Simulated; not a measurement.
# Calculations on GaAs

**1. One mode**

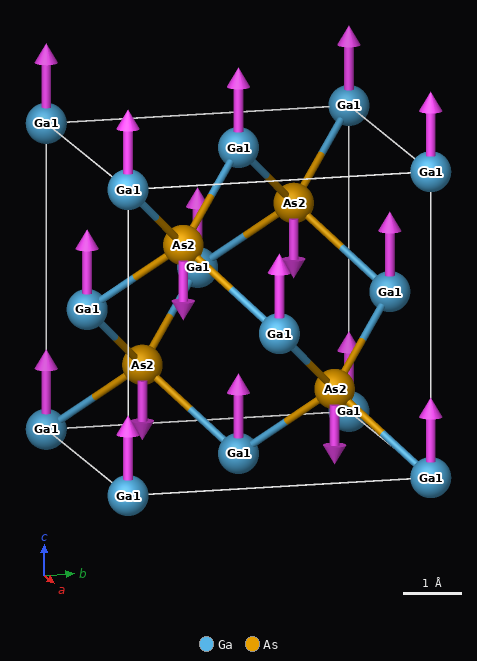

One vibrational mode of a crystal of GaAs relaxed at 16 GPa at the zone centre. Displacements are drawn as pink arrows; their common scale and sign are arbitrary. A ball-and-stick model of the conventional cell (4 times the calculation's cell), seen slightly off an axis. Lengths and directions refer to the drawn axes.

The calculation used DFT PBE, scalar-relativistic, plane waves, PAW. (plane-wave cutoff 420 eV; k-point mesh 12 × 12 × 12; occupations fixed; target pressure 16 GPa; no spin polarisation)

Frequencies are those without the non-analytic (LO–TO) term.

> What mode is this, and where does it lie in the spectrum?

This is the T₂ mode (triply degenerate; one member of the set is drawn) at 310 cm⁻¹, the only optical level, infrared- and Raman-active by symmetry. The Ga sublattice moves against the As sublattice, along c; the kinetic energy is shared as Ga 52 %, As 48 %. Its infrared intensity is 6.9 (D/Å)²/amu for the set. The value is the transverse one; the longitudinal partner lies at 327 cm⁻¹.

**2. One mode**

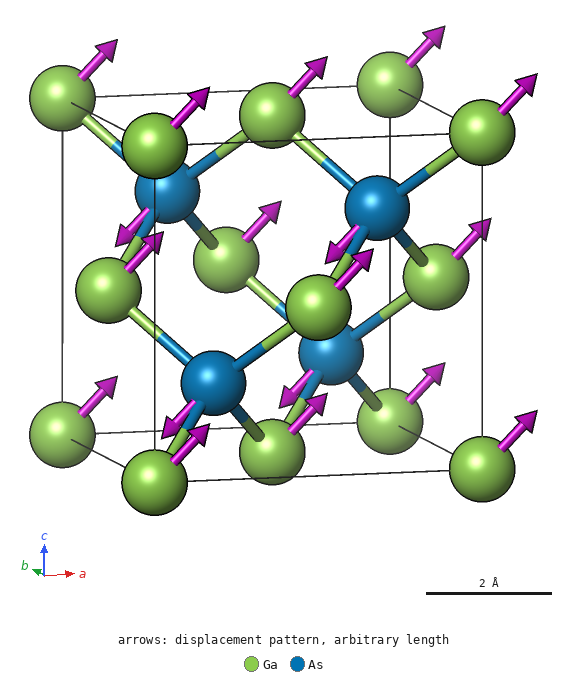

One vibrational mode of solid GaAs relaxed at 9 GPa at the zone centre. The purple arrows are the displacements of the atoms (eigenvector over the root of the mass), of arbitrary overall length and sign. The picture is a ball-and-stick view of the conventional cell (4 times the calculation's cell), seen slightly off an axis. Lengths and directions refer to the drawn axes.

All numbers below come from DFT PBEsol, scalar-relativistic, plane waves, PAW.

The input:
```yaml
crystal:
  lattice:
    - [0.0, 2.734568935, 2.734568935]
    - [2.734568935, 0.0, 2.734568935]
    - [2.734568935, 2.734568935, 0.0]
  atoms:
    - { symbol: Ga, position: [0.0, 0.0, 0.0] }
    - { symbol: As, position: [0.75, 0.75, 0.75] }
basis:
  ecutwfc: 420
kpoints:
  mp_grid: { grid: [12, 12, 12] }
hamiltonian:
  xc: pbesol
scf:
  occupations: { method: fixed }
output:
  eigenvalues: true
phonons:
  method: dfpt
  dielectric: true
  rigid_motions: translations
  eigenvectors: true
```

Run as
```bash
dft run input.yaml --threads 1 --pin off --max-ram 3072MiB --backend cpu --events-out ev --progress --plain --runs-dir out
```

Frequencies are those without the non-analytic (LO–TO) term.

Give the symmetry, activity and frequency of this mode.

Answer. This is the T₂ mode (triply degenerate; one member of the set is drawn) at 297 cm⁻¹, the only optical level, infrared- and Raman-active by symmetry. The Ga sublattice moves against the As sublattice, along [1 0 1]; it stretches short As–Ga bonds (2.37 Å); the kinetic energy is shared as Ga 52 %, As 48 %. Its infrared intensity is 7.1 (D/Å)²/amu for the set. The value is the transverse one; the longitudinal partner lies at 314 cm⁻¹.

**3. Softest mode**

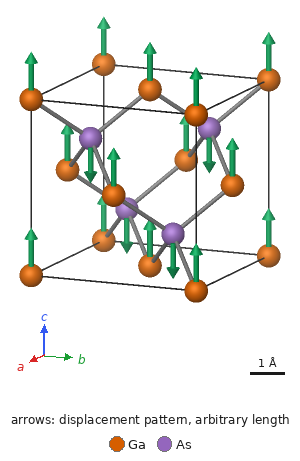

The lowest optical mode of crystalline GaAs relaxed at 9 GPa, space group F-43m (No. 216), at the zone centre. The green arrows give the relative displacements of the atoms. The picture is a ball-and-stick view of the conventional cell (4 times the calculation's cell), seen slightly off an axis. Lengths and directions refer to the drawn axes.

Computed with DFT LDA, scalar-relativistic, plane waves, PAW.

Input
```yaml
crystal:
  lattice:
    - [0.0, 2.7125930617, 2.7125930617]
    - [2.7125930617, 0.0, 2.7125930617]
    - [2.7125930617, 2.7125930617, 0.0]
  atoms:
    - { symbol: Ga, position: [0.0, 0.0, 0.0] }
    - { symbol: As, position: [0.75, 0.75, 0.75] }
basis:
  ecutwfc: 420
kpoints:
  mp_grid: { grid: [12, 12, 12] }
hamiltonian:
  xc: lda
scf:
  occupations: { method: fixed }
output:
  eigenvalues: true
phonons:
  method: dfpt
  dielectric: true
  rigid_motions: translations
  eigenvectors: true
```

Command:
```bash
dft run input.yaml --threads 1 --pin off --max-ram 3072MiB --backend cpu --events-out ev --progress --plain --runs-dir out
```

Frequencies are those without the non-analytic (LO–TO) term.

### Is this crystal at a minimum with respect to the drawn distortion?

Yes: this softest mode has a real frequency, and so have all others here. That speaks for this wave vector alone: the rest of the zone isn't judged here. This is the T₂ mode (triply degenerate; one member of the set is drawn) at 302 cm⁻¹, the only optical level, infrared- and Raman-active by symmetry. The Ga sublattice moves against the As sublattice, along c; the kinetic energy is shared as Ga 52 %, As 48 %. Its infrared intensity is 6.8 (D/Å)²/amu for the set. The value is the transverse one; the longitudinal partner lies at 318 cm⁻¹.

Wall-clock times, where recorded: PBE phonon run, 6.7 min on one thread of AMD EPYC (Zen 3); LDA phonon run, 6.7 min on one thread of Intel Xeon at 2.5 GHz (Skylake/Cascade Lake). Each time covers all that its run computed. The hosts were shared, and the program was a development build.
